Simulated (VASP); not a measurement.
Run report: Se, geometry relaxation (part 2 of 2)

The same run, continued: Se (Im-3m, 1 atom in the cell); Kohn-Sham DFT of a periodic cell, LDA, VASP PAW LDA potentials, recommended, no spin polarisation (VASP 6.6.1); cutoff 600 eV, 22×22×22 k-mesh, Gaussian smearing of 0.1 eV. The structure derives from a Materials Project entry.

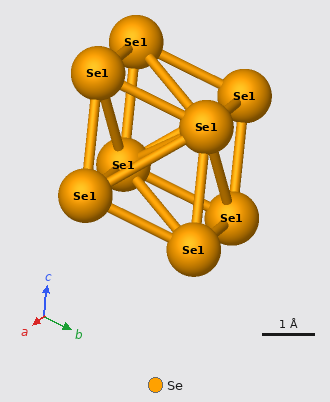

*The geometry at step 2 of the log (ball-and-stick view of the cell of the calculation, seen slightly off an axis; atoms are numbered from 1 in the order of the input).*

### Parts of OUTCAR, continued
```
 -----------------------------------------------------------------------------
  energy-cutoff  :      600.00
  volume of cell :       10.62
      direct lattice vectors                 reciprocal lattice vectors
    -1.384891072  1.384891072  1.384891072     0.000000000  0.361039226  0.361039226
     1.384891072 -1.384891072  1.384891072     0.361039226  0.000000000  0.361039226
     1.384891072  1.384891072 -1.384891072     0.361039226  0.361039226  0.000000000

 POSITION                                       TOTAL-FORCE (eV/Angst)
 -----------------------------------------------------------------------------------
      0.00000      0.00000      0.00000        -0.000000     -0.000000     -0.000000
 -----------------------------------------------------------------------------------
    total drift:                                0.000000      0.000000     -0.000000

  FREE ENERGIE OF THE ION-ELECTRON SYSTEM (eV)
  ---------------------------------------------------
  free  energy   TOTEN  =        -0.8041480601 eV

  energy  without entropy=       -0.8029565454  energy(sigma->0) =       -0.80355230

  enthalpy is  TOTEN    =        11.4636885582 eV   P V=       12.2678366183

--------------------------------------- Ionic step        2  -------------------------------------------

 number of electron       6.0000000 magnetization

------------------------ aborting loop because EDIFF is reached ----------------------------------------

  FORCE on cell =-STRESS in cart. coord.  units (eV):
  Direction    XX          YY          ZZ          XY          YZ          ZX
  --------------------------------------------------------------------------------------
  -------------------------------------------------------------------------------------
  Total       11.3329699     11.3329699     11.3329699      0.0000000     -0.0000000     -0.0000000
  in kB     1653.8796005   1653.8796005   1653.8796005      0.0000000     -0.0000000     -0.0000000
  external PRESSURE =    -196.1203995 kB  Pullay stress =    1850.0000000 kB

 VOLUME and BASIS-vectors are now :
 -----------------------------------------------------------------------------
  energy-cutoff  :      600.00
  volume of cell :       10.98
      direct lattice vectors                 reciprocal lattice vectors
    -1.400114261  1.400114261  1.400114261     0.000000000  0.357113711  0.357113711
     1.400114261 -1.400114261  1.400114261     0.357113711  0.000000000  0.357113711
     1.400114261  1.400114261 -1.400114261     0.357113711  0.357113711  0.000000000

 POSITION                                       TOTAL-FORCE (eV/Angst)
 -----------------------------------------------------------------------------------
      1.40011      1.40011      1.40011         0.000000     -0.000000      0.000000
 -----------------------------------------------------------------------------------
    total drift:                                0.000000     -0.000000      0.000000

  FREE ENERGIE OF THE ION-ELECTRON SYSTEM (eV)
  ---------------------------------------------------
  free  energy   TOTEN  =        -1.1947249363 eV

  energy  without entropy=       -1.1934864638  energy(sigma->0) =       -1.19410570

  enthalpy is  TOTEN    =        11.4821315728 eV   P V=       12.6768565091

--------------------------------------- Ionic step        3  -------------------------------------------

 number of electron       6.0000001 magnetization

------------------------ aborting loop because EDIFF is reached ----------------------------------------

  FORCE on cell =-STRESS in cart. coord.  units (eV):
  Direction    XX          YY          ZZ          XY          YZ          ZX
  --------------------------------------------------------------------------------------
  -------------------------------------------------------------------------------------
  Total       12.3235396     12.3235396     12.3235396     -0.0000000     -0.0000000      0.0000000
  in kB     1849.5798798   1849.5798798   1849.5798798     -0.0000000     -0.0000000      0.0000000
  external PRESSURE =      -0.4201202 kB  Pullay stress =    1850.0000000 kB

 VOLUME and BASIS-vectors are now :
 -----------------------------------------------------------------------------
  energy-cutoff  :      600.00
  volume of cell :       10.68
      direct lattice vectors                 reciprocal lattice vectors
    -1.387088979  1.387088979  1.387088979     0.000000000  0.360467142  0.360467142
     1.387088979 -1.387088979  1.387088979     0.360467142  0.000000000  0.360467142
     1.387088979  1.387088979 -1.387088979     0.360467142  0.360467142  0.000000000

 POSITION                                       TOTAL-FORCE (eV/Angst)
 -----------------------------------------------------------------------------------
      0.00000      0.00000      0.00000         0.000000     -0.000000     -0.000000
 -----------------------------------------------------------------------------------
    total drift:                                0.000000      0.000000     -0.000000

  FREE ENERGIE OF THE ION-ELECTRON SYSTEM (eV)
  ---------------------------------------------------
  free  energy   TOTEN  =        -0.8631853266 eV

  energy  without entropy=       -0.8620194999  energy(sigma->0) =       -0.86260241

  enthalpy is  TOTEN    =        11.4631534675 eV   P V=       12.3263387941

--------------------------------------- Ionic step        4  -------------------------------------------

 number of electron       6.0000001 magnetization

 Free energy of the ion-electron system (eV)
  ---------------------------------------------------
  ext. energy  EPLUGINS =         0.00000000
  ---------------------------------------------------
  free energy    TOTEN  =        -0.86201355 eV

  energy without entropy =       -0.86084731  energy(sigma->0) =       -0.86143043

 E-fermi :  16.3978     XC(G=0): -13.8149     alpha+bet :-20.7059

 val. band max:       16.3832021310   @ k =   0.3182   0.1818   0.0455
 cond. band min:      16.4420155037   @ k =   0.2727   0.0909   0.0909
 fundamental gap:      0.0588133727
 Fermi energy:        16.3978489715

 k-point     1 :       0.0000    0.0000    0.0000
  band No.  band energies     occupation
      1      -8.1487      2.00000
      2      24.3939      0.00000
      3      24.3939      0.00000
      4      24.3939      0.00000
      5      30.7286      0.00000
      6      30.7286      0.00000
      7      30.7286      0.00000

 k-point     2 :       0.0455    0.0000    0.0000
  band No.  band energies     occupation
      1      -8.0682      2.00000
      2      23.7117      0.00000
      3      24.0045      0.00000
      4      24.3045      0.00000
      5      30.2441      0.00000
      6      30.5827      0.00000
      7      31.2480      0.00000

 k-point     3 :       0.0909    0.0000    0.0000
  band No.  band energies     occupation
      1      -7.8268      2.00000
      2      21.9832      0.00000
      3      23.0956      0.00000
      4      24.0424      0.00000
      5      29.2499      0.00000
      6      29.8294      0.00000
      7      32.5475      0.00000

 k-point     4 :       0.1364    0.0000    0.0000
  band No.  band energies     occupation
      1      -7.4244      2.00000
      2      19.7237      0.00000
      3      22.0177      0.00000
      4      23.6314      0.00000
      5      28.1834      0.00000
      6      28.8066      0.00000
      7      32.7812      0.00000

 k-point     5 :       0.1818    0.0000    0.0000
  band No.  band energies     occupation
      1      -6.8613      2.00000
      2      17.2625      0.00000
      3      20.9463      0.00000
      4      23.1179      0.00000
      5      27.1832      0.00000
      6      27.8539      0.00000
      7      32.8402      0.00000

 [... the levels of 18 k-points are left out ...]

 k-point    24 :       0.1364    0.0909    0.0000
  band No.  band energies     occupation
      1      -6.6202      2.00000
      2      17.1377      0.00000
      3      19.4213      0.00000
      4      22.0299      0.00000
      5      27.8981      0.00000
      6      28.9564      0.00000
      7      32.0923      0.00000

 [... further k-points ...]

------------------------ aborting loop because EDIFF is reached ----------------------------------------

  FORCE on cell =-STRESS in cart. coord.  units (eV):
  Direction    XX          YY          ZZ          XY          YZ          ZX
  --------------------------------------------------------------------------------------
  -------------------------------------------------------------------------------------
  Total       12.3256843     12.3256843     12.3256843     -0.0000000     -0.0000000      0.0000000
  in kB     1850.0776511   1850.0776511   1850.0776511     -0.0000000     -0.0000000      0.0000000
  external PRESSURE =       0.0776511 kB  Pullay stress =    1850.0000000 kB

 VOLUME and BASIS-vectors are now :
 -----------------------------------------------------------------------------
  energy-cutoff  :      600.00
  volume of cell :       10.67
      direct lattice vectors                 reciprocal lattice vectors
    -1.387045020  1.387045020  1.387045020     0.000000000  0.360478566  0.360478566
     1.387045020 -1.387045020  1.387045020     0.360478566  0.000000000  0.360478566
     1.387045020  1.387045020 -1.387045020     0.360478566  0.360478566  0.000000000

 POSITION                                       TOTAL-FORCE (eV/Angst)
 -----------------------------------------------------------------------------------
      0.00000      0.00000      0.00000         0.000000     -0.000000      0.000000
 -----------------------------------------------------------------------------------
    total drift:                                0.000000      0.000000     -0.000000

  FREE ENERGIE OF THE ION-ELECTRON SYSTEM (eV)
  ---------------------------------------------------
  free  energy   TOTEN  =        -0.8620135495 eV

  energy  without entropy=       -0.8608473083  energy(sigma->0) =       -0.86143043

  enthalpy is  TOTEN    =        11.4631533802 eV   P V=       12.3251669297

 reached required accuracy - stopping structural energy minimisation
```

### CONTCAR
```
Se
   1.00000000000000
    -1.3870450204515565    1.3870450204515565    1.3870450204515565
     1.3870450204515565   -1.3870450204515565    1.3870450204515565
     1.3870450204515565    1.3870450204515565   -1.3870450204515565
  Se
     1
Direct
     0.0000000000000000    0.0000000000000000    0.0000000000000000

  0.00000000E+00  0.00000000E+00  0.00000000E+00
```

### Trajectory as extended XYZ (Å, eV, eV/Å), 4 frames, from step=0 to step=3
```
1
Lattice="-1.3849 1.3849 1.3849 1.3849 -1.3849 1.3849 1.3849 1.3849 -1.3849" Properties=species:S:1:pos:R:3:forces:R:3 step=0 energy=-0.80415
Se    0.0000    0.0000    0.0000    0.0000   0.0000   0.0000
1
Lattice="-1.4001 1.4001 1.4001 1.4001 -1.4001 1.4001 1.4001 1.4001 -1.4001" Properties=species:S:1:pos:R:3:forces:R:3 step=1 energy=-1.19473
Se    1.4001    1.4001    1.4001    0.0000   0.0000   0.0000
1
Lattice="-1.3871 1.3871 1.3871 1.3871 -1.3871 1.3871 1.3871 1.3871 -1.3871" Properties=species:S:1:pos:R:3:forces:R:3 step=2 energy=-0.86319
Se    0.0000    0.0000    0.0000    0.0000   0.0000   0.0000
1
Lattice="-1.3870 1.3870 1.3870 1.3870 -1.3870 1.3870 1.3870 1.3870 -1.3870" Properties=species:S:1:pos:R:3:forces:R:3 step=3 energy=-0.86202
Se    0.0000    0.0000    0.0000    0.0000   0.0000   0.0000
```

The run was set up as follows.

### INCAR
```
  PREC = Accurate
  ENCUT = 600
  EDIFF = 1E-6
  ISMEAR = 0
  SIGMA = 0.1
  LREAL = False
  LASPH = True
  NELM = 100
  ALGO = Normal
  ISIF = 3
  LWAVE = False
  LCHARG = False
  GGA = CA
  IBRION = 2
  NSW = 100
  EDIFFG = -0.002
  PSTRESS = 1850.0
```

### KPOINTS
```
regular mesh
0
Gamma
  22 22 22
```

### POSCAR
```
Se
1.0
   -1.3848910716      1.3848910716      1.3848910716
    1.3848910716     -1.3848910716      1.3848910716
    1.3848910716      1.3848910716     -1.3848910716
Se
1
Direct
    0.0000000000      0.0000000000      0.0000000000
```

Run as:
```bash
cat potpaw_LDA.64/Se/POTCAR > POTCAR
mpirun -np 1 vasp_std > vasp.out
```

### Key numbers

```csv
quantity,value
outcome,converged
space group (tolerance 0.01 Å),Im-3m (229)
electrons treated,6
free energy,−0.8620 eV
gap on the k-point mesh,none (metallic)
pressure,185.01 GPa
final volume,10.67 Å³
largest force (length of the vector) at the end,under 0.001 eV/Å
final cell,"a = 2.402 Å, b = 2.402 Å, c = 2.402 Å, α = 109.47°, β = 109.47°, γ = 109.47°"
hardware,"1 thread of Intel Xeon @ 2.50GHz (Skylake/Cascade Lake), 64 GiB of memory available, shared host"
wall time,35 s
peak memory,0.15 GiB
```

### Remarks

Points of doubt noted for this run: lda forms differ. The cell was relaxed to the target pressure of the input; what is minimised is then the enthalpy E + pV.
